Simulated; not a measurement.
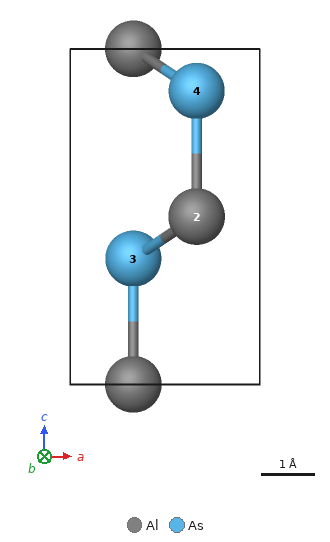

Fig. 1: The structure (ball-and-stick view of the cell of the calculation, along the b axis; atoms are numbered from 1 in the order of the input). Near neighbours in the crystal (not all of them lie inside the picture): Al has 4 As at 2.37 to 2.52 Å; As has 4 Al at 2.37 to 2.52 Å.

**AlAs: single-point calculation**

AlAs (P6₃mc, 4 atoms in the cell), computed with DFT PBE, scalar-relativistic, plane waves, PAW, PAW set soft_1, no spin polarisation.

The structure derives from a Materials Project entry. Figures and captions count atoms from 1; the log counts them from 0 in places.

## Input file
```yaml
crystal:
  lattice:
    - [4.13588392, 0.0, 0.0]
    - [-2.06794196, 3.5817805418, 0.0]
    - [0.0, 0.0, 6.3304982005]
  atoms:
    - { symbol: Al, position: [0.3333333333, 0.6666666667, 0.0006906909] }
    - { symbol: Al, position: [0.6666666667, 0.3333333333, 0.5006906909] }
    - { symbol: As, position: [0.3333333333, 0.6666666667, 0.3753093091] }
    - { symbol: As, position: [0.6666666667, 0.3333333333, 0.8753093091] }
basis:
  ecutwfc: 420
kpoints:
  mp_grid: { grid: [9, 9, 4] }
hamiltonian:
  xc: pbe
  pseudopotentials: { kind: paw, paw: { folder: soft_1 } }
scf:
  occupations: { method: gaussian, width: 0.05 }
output:
  forces: true
  stress: true
  eigenvalues: true
  write_density: true
  write_potential: true
  elf: true
  volumetric_format: npy
```

Launch command:
```bash
dft run input.yaml --threads 1 --pin off --max-ram 2048MiB --backend cpu --events-out ev --progress --plain --runs-dir out
```

## Log
```
Engine: dft, aarch64-unknown-linux-gnu
Pseudopotentials: kind: paw
Pseudopotential: Al, paw, valence charge 3, recommended cutoff 420 eV (normal), [file]
Pseudopotential: As, paw, valence charge 15, recommended cutoff 420 eV (normal), [file]
Functional definition: PBE
  parameter kappa = 0.804
  parameter beta = 0.06672455060314922
  exchange = pbe_x(kappa = kappa, mu = beta*pi^2/3)
  correlation = pbe_c(beta = beta)
Crystal: 4 atoms, lattice volume = 93.779 Å³
Basis set: ecut = 420 eV, 1785 PW (Γ), exchange–correlation on 60×60×90 points (8 copies of the dense FFT grid, shifted against one another)
Bands: 22, of which v1, the nominal top of the filled ones, is band 18 counted from 1 (17 counted from 0)
Symmetry: 12 space group operations
Space group: P63mc (ITA 186), of the structure as read, at distance tolerance 4.5e-5 Å
k-points: 36 of 324 (time reversal used)
Non-local potential: Al, projectors of the file, l = 0: 2, l = 1: 2, l = 2: 1
Non-local potential: As, projectors of the file, l = 0: 2, l = 1: 2, l = 2: 3, l = 3: 1
PAW form: soft (Blöchl's): semilocal exchange-correlation on the pseudo side does not see the compensation charge
PAW one-centre angular grid: Al, 110 points (default); XC on 64 Gauss nodes
PAW one-centre angular grid: As, 590 points (default); XC on 64 Gauss nodes
Initial density: superposition of atomic densities (chi_scale 0.1, normalization cell, long waves kept (reshape's long-wave potential 0.00 eV rms))
Initial wavefunctions: pseudopotential atomic-orbital guess
Functional: x = pbe(κ = 0.804, μ = 0.2195149727645171), c = pbe(β = 0.06672455060314922)
SCF iter   1: F=—  HF=-10789.343006 eV  |F-HF|=—  |Δ(HF+E_count)|=         —  Δρ=3.57e-2  dr2=1.38e0  ethr=3.10e-3  ⟨swp⟩=6.1  Hψ=3853  notcnv=0
preconditioner: auto → Resta (q_TF=auto, 2.326 Å⁻¹)  ε∞=4.3  [insulator: Δε(μ)=1.454 eV  Ē_g=8.451 eV  σ=0.050 eV  W_gap=1.00  n_scr=22 (ndim 8)  ℏωp=15.3 eV  f_vac=0.000  D(μ)=0.00/eV (n_scr^D=0)  ε∞_Penn≈4.3]
SCF iter   2: F=—  HF=-10789.150531 eV  |F-HF|=—  |Δ(HF+E_count)|=   1.92e-1  Δρ=2.11e-2  dr2=4.58e-1  ethr=3.10e-3  ⟨swp⟩=1.5  Hψ=1110  notcnv=0
SCF iter   3: F=—  HF=-10789.073837 eV  |F-HF|=—  |Δ(HF+E_count)|=   7.67e-2  Δρ=3.02e-3  dr2=1.25e-2  ethr=1.27e-3  ⟨swp⟩=3.0  Hψ=1584  notcnv=0
SCF iter   4: F=—  HF=-10789.067053 eV  |F-HF|=—  |Δ(HF+E_count)|=   6.78e-3  Δρ=1.65e-3  dr2=3.30e-3  ethr=3.48e-5  ⟨swp⟩=2.0  Hψ=1584  notcnv=0
SCF iter   5: F=—  HF=-10789.070123 eV  |F-HF|=—  |Δ(HF+E_count)|=   3.07e-3  Δρ=3.91e-4  dr2=2.59e-4  ethr=9.17e-6  ⟨swp⟩=2.0  Hψ=1093  notcnv=0
SCF iter   6: F=—  HF=-10789.070584 eV  |F-HF|=—  |Δ(HF+E_count)|=   4.61e-4  Δρ=8.76e-5  dr2=8.66e-6  ethr=7.19e-7  ⟨swp⟩=2.7  Hψ=1320  notcnv=0
SCF iter   7: F=—  HF=-10789.070615 eV  |F-HF|=—  |Δ(HF+E_count)|=   3.13e-5  Δρ=1.63e-5  dr2=2.55e-7  ethr=2.41e-8  ⟨swp⟩=2.6  Hψ=1435  notcnv=0
SCF iter   8: F=-10789.070616 eV  HF=-10789.070616 eV  |F-HF|=1.71e-8  |Δ(HF+E_count)|=   6.79e-7  Δρ=3.78e-6  dr2=1.41e-8  ethr=2.78e-10  ⟨swp⟩=10.6  Hψ=5504  notcnv=0
SCF 1 converged in 8 iterations: F = -10789.070616 eV  dr2 = 1.41e-8
  greatest PAW one-centre occupation: 0.999 electrons in one spin orbital (limit 2), on the As atom at site 3 (counted from 0), in its partial waves of l = 2
```

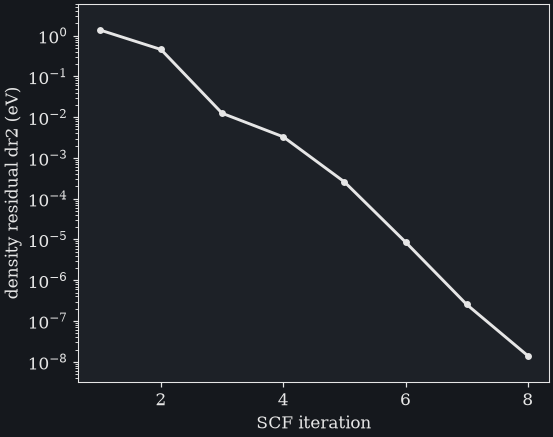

Fig. 2: Convergence of the self-consistent field: density residual dr2 against the SCF iteration. The residual falls at every step.

```
SCF converged after 8 iterations
Free energy (F): -10789.070616 eV
Harris-Foulkes:  -10789.070616 eV  (|F-HF|=1.71e-8)
Internal energy: -10789.070616 eV  (E = F + TS)
E sigma→0 (E₀):  -10789.070616 eV
Fermi energy:    6.411916 eV
--- Per-component energies (eV) ---
  E_band       = -553.069564
  E_kinetic    = 240.388167
  E_local      = -4822.068823  (includes V_loc(G=0)·N_el)
  E_nonlocal   = -766.523784
  E_hartree    = 2616.284393
  E_xc         = -215.970440
  E_vxc        = -205.549605  (∫ρ·V_xc dr)
  E_paw        = -4965.895979  (= ΣΔE_a)
  E_vpaw       = -231.885944  (= ΣTr[D̂ρ^β])
  E_aug_tail   = -0.000015  (compensation charges beyond the density's cutoff)
  E_ewald      = -2875.284134
  E_smearing   = -0.000000  (= −TS)
  E_closure    = -0.000000  (closes the sum)
  Σ components = -10789.070616   (vs F -10789.070616, Δ=0.00e0)
--- Forces (eV/Å), atoms counted from 1 ---
  atom   1  Al     0.00000000    -0.00000000    -0.73530054
  atom   2  Al    -0.00000000     0.00000000    -0.73530054
  atom   3  As    -0.00000000    -0.00000000     0.73532627
  atom   4  As     0.00000000     0.00000000     0.73532627
  max |Σ_I F_I| component: 5.15e-5 eV/Å
--- Stress (GPa, compression-positive) ---
       -3.163665       0.000000       0.000000
        0.000000      -3.163665       0.000000
        0.000000       0.000000       8.409649
  P = ⅓ Tr σ = 0.6941 GPa (6.941 kbar)
--- Band table (eV; the first three rows and the last of 36) ---
  k-point 0: bands = ["-28.6036", "-28.6036", "-28.6034", "-28.6034", "-28.6026", "-28.6025", "-28.5933", "-28.5933", "-28.5921", "-28.5921", "-5.9454", "-4.3454", "0.3296", "4.6172", "4.6172", "5.8147", "5.8147", "5.8435", "6.9803", "7.6798", "9.5112", "9.5112"]
  k-point 1: bands = ["-28.6036", "-28.6036", "-28.6035", "-28.6035", "-28.6026", "-28.6025", "-28.5931", "-28.5931", "-28.5923", "-28.5923", "-5.7766", "-4.6855", "0.9985", "4.4757", "4.7586", "4.7586", "5.5943", "5.5943", "7.2394", "8.4515", "9.6577", "9.6577"]
  k-point 2: bands = ["-28.6036", "-28.6036", "-28.6036", "-28.6036", "-28.6026", "-28.6026", "-28.5927", "-28.5927", "-28.5927", "-28.5927", "-5.3054", "-5.3054", "2.5682", "2.5682", "5.1388", "5.1388", "5.1388", "5.1388", "7.9511", "7.9511", "10.1493", "10.1493"]
  k-point 35: bands = ["-28.6034", "-28.6034", "-28.6030", "-28.6030", "-28.6019", "-28.6019", "-28.5928", "-28.5928", "-28.5928", "-28.5928", "-4.2509", "-4.2509", "0.5203", "0.5203", "2.6112", "2.6112", "4.7822", "4.7822", "8.8569", "8.8569", "10.8243", "10.8243"]
```

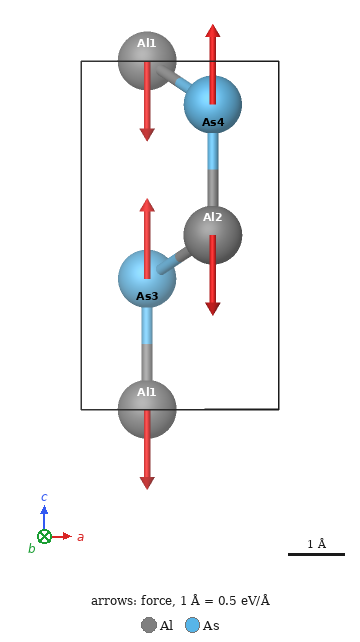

Fig. 3: Forces on the atoms as red arrows (ball-and-stick view of the cell of the calculation, along the b axis; atoms are numbered from 1 in the order of the input). The largest act on As3, As4 (0.74 eV/Å); Al1, Al2 (0.74 eV/Å). The geometry is not a stationary point of this energy.

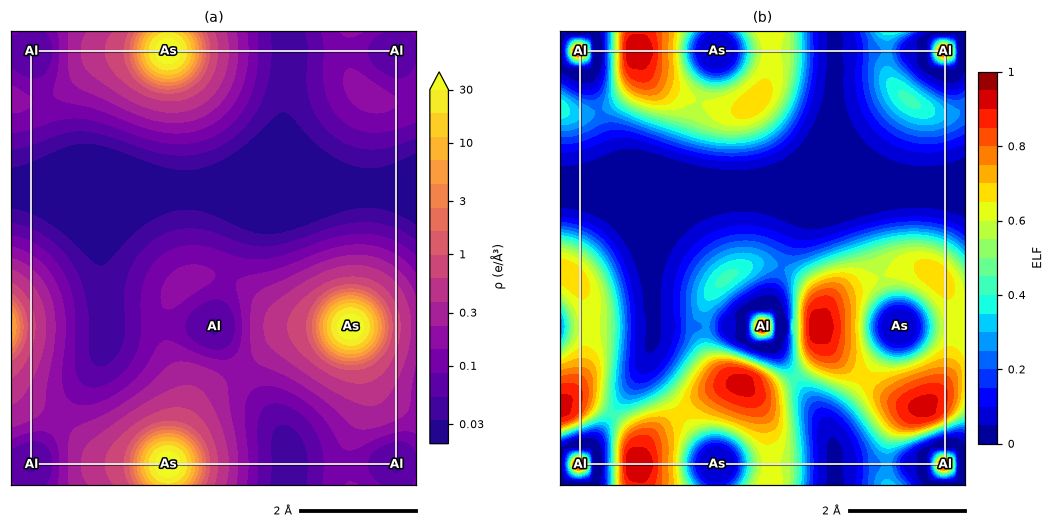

Fig. 4: (a) valence electron density; (b) ELF on the (110) plane of the conventional cell. Al–As (2.37 Å): ρ is about 0.54 e/Å³ halfway; the ELF is about 0.90 at the midpoint. Away from the nuclei the density in this plane falls to 0.01 e/Å³ at its lowest. In a PAW calculation such maps are meaningful between the atoms, not at the nuclei.

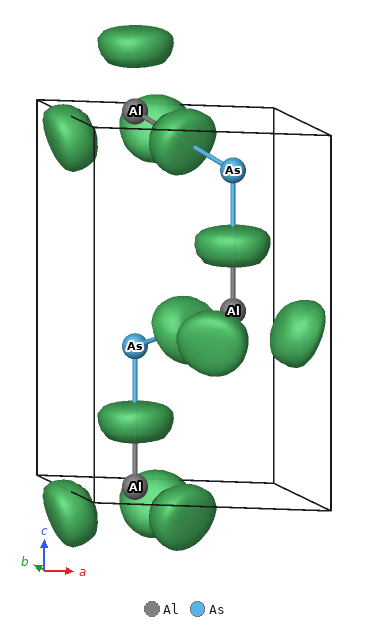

Fig. 5: Isosurface of the ELF at 0.8 (green), seen slightly off an axis. Core shells and regions of very low density are left out. Sticks mark near contacts. The outline is the cell set on symmetry axes. Profiles from the grid: Al–As (2.37 Å): the ELF is about 0.90 at the midpoint. Al–As (2.52 Å): the ELF peaks at about 0.90 between the atoms (a shared electron pair).

## Results in brief

- outcome: converged
- space group (tolerance 0.01 Å): P6₃mc (186)
- electrons treated: 36
- free energy: −10789.0706 eV
- Fermi energy: 6.412 eV
- gap on the k-point mesh: 1.14 eV
- pressure: 0.69 GPa
- largest force (length of the vector): 0.735 eV/Å
- hardware: 1 thread of Arm Neoverse N1, 98 GiB of memory available, shared host
- wall time: 16 s
- peak memory: 0.33 GiB
